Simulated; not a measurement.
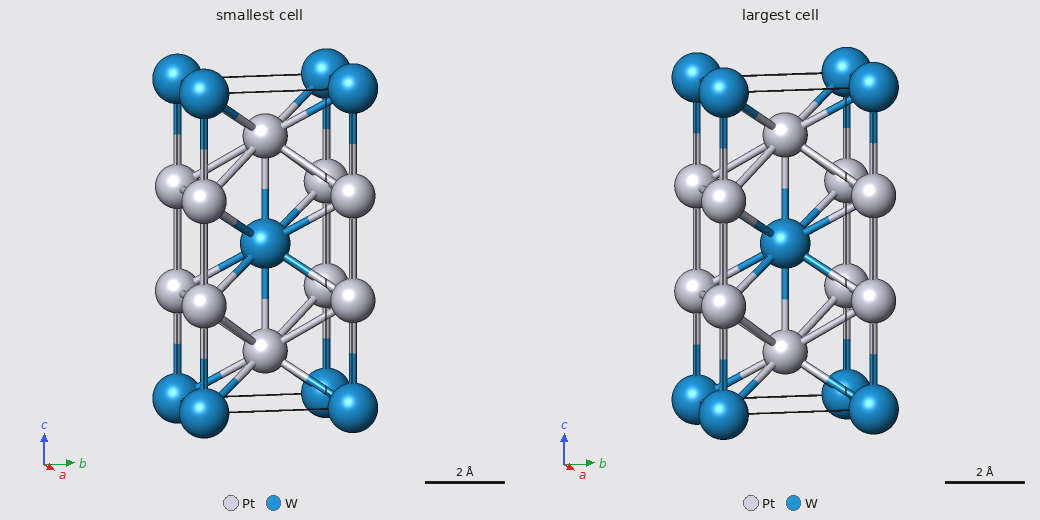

Pt₂W, space group Immm (No. 71), relaxed (cell and atoms, zero pressure) with four choices of dispersion term on top of PBEsol; the smallest and the largest of the relaxed conventional cells are drawn to one scale (sticks follow a distance rule). The start was a structure listed in the Materials Project. It needn't be the stable form of this composition.

Alike in all runs: unnamed code; functional PBEsol; potentials built-in PAW; cutoff 420 eV; k mesh 12 × 12 × 12 on the run's cell of 3 atoms; occupations fermi-dirac, width 0.05 eV; no spin polarisation; no spin-orbit coupling. All runs are metallic.

| level | volume (Å³/atom) | a (Å) | b (Å) | c (Å) |
| --- | --- | --- | --- | --- |
| none | 14.97 | 2.765 | 3.930 | 8.265 |
| D4 | ? | ? | ? | ? |
| D3(BJ)-ATM | 14.70 | 2.748 | 3.908 | 8.215 |
| D3(BJ) | 14.59 | 2.741 | 3.899 | 8.194 |

> Fill in the row of D4.

Volume 14.77 Å³/atom; a 2.752 Å; b 3.913 Å; c 8.228 Å. That is between D3(BJ)-ATM and none in volume.

> Order the levels by the relaxed volume, smallest first.

D3(BJ) (14.59 Å³/atom), D3(BJ)-ATM (14.70 Å³/atom), D4 (14.77 Å³/atom), none (14.97 Å³/atom). Rows within a few tenths of a per cent can't be told apart.

Caveat: the plane-wave basis is chosen anew once the cell has moved, so the energies of steps on either side of that aren't comparable; pairwise dispersion terms can overbind metals strongly; spin-orbit coupling is left out, which matters for Pt and W, if less for volumes and forces than for levels.

Timing: 4 timed runs behind this (inputs of 3 atoms) needed 45 to 57 s of wall time each, on 2 threads of Arm Neoverse V2. For example: PBEsol cell relaxation, 55 s; PBEsol+D3(BJ) cell relaxation, 56 s; PBEsol+D4 cell relaxation, 57 s. Launch command: `dft run input.yaml --threads 2 --pin off --max-ram 5632MiB --backend cpu --events-out ev --progress --plain --runs-dir out`. Each time covers all that its run computed. The hosts were shared, and the program was a development build.
